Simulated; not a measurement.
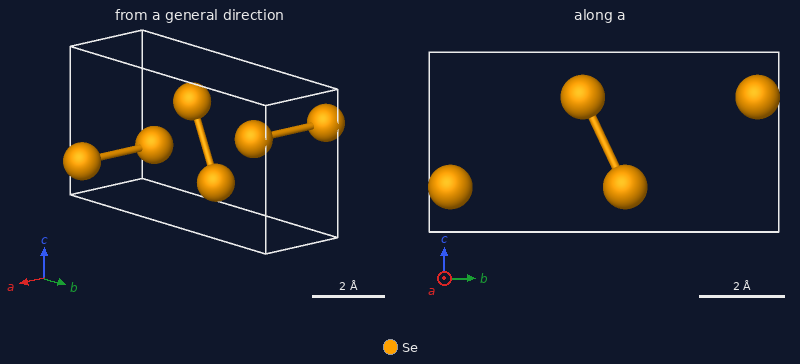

This ball-and-stick model is shown from a general direction and along the a axis. The box is the conventional unit cell; atoms on or close to its faces, edges and corners are drawn wherever they repeat.

Counted as bonded: Se–Se up to 2.78 Å (cut-off distances).

**What is the number of atoms per cell?**

4 (selenium), counting shared atoms by their share.

**What kind of lattice is this?**

Base-centred orthorhombic.

**Give the space group.**

Cmcm (No. 63), with Se on 4c.

**Describe the bonded network.**

The contacts within bonding distance build Se layers parallel to (010).

Source of the structure: a structure listed in the Materials Project. The cell was then strained or its atoms displaced on purpose. It was run through an electronic-structure code as a DFT input.

At this level of theory the cell isn't at rest (compressed, at 12 GPa and forces up to 0.9 eV/Å), so its distances can differ from those at equilibrium, the more so the softer the solid.

Run time: the PBEsol single point behind this (2 atoms in its input) took 28 s of wall time on one thread (processor not recorded). Command: `dft run input.yaml --threads 1 --pin off --max-ram 1331MiB --backend cpu --events-out ev --progress --plain --runs-dir out`. The program was a development build.
